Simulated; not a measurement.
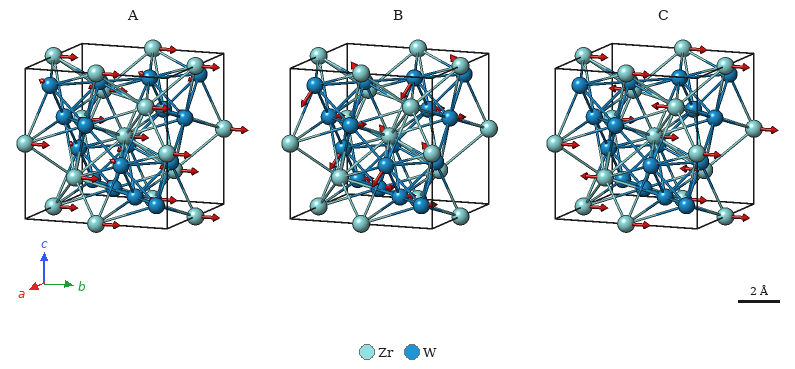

Modes of a crystal of ZrW$_{2}$ relaxed at 8 GPa, space group Fd-3m (No. 227), at the zone centre (one member of each degenerate set). The red arrows are the displacements of the atoms (eigenvector over the root of the mass), of arbitrary overall length and sign. A ball-and-stick model of the conventional cell (4 times the calculation's cell), seen slightly off an axis. Lengths and directions refer to the drawn axes.

Theory: DFT PBEsol, scalar-relativistic, plane waves, PAW.

The frequencies depend somewhat on the k-mesh and the smearing.

### Give the symmetry species and the selection rules of each.

A is T₁u, infrared-active by symmetry (173 cm⁻¹). B is T₂u, silent by symmetry (neither infrared- nor Raman-active) (134 cm⁻¹). C is T₂g, Raman-active by symmetry (212 cm⁻¹). The crystal has a centre of inversion, so no mode is both. In a metal the free carriers screen the infrared response.

Run time: the PBEsol phonon run behind this took 1.8 min (wall time) on 2 threads (processor not recorded). The program was a development build.
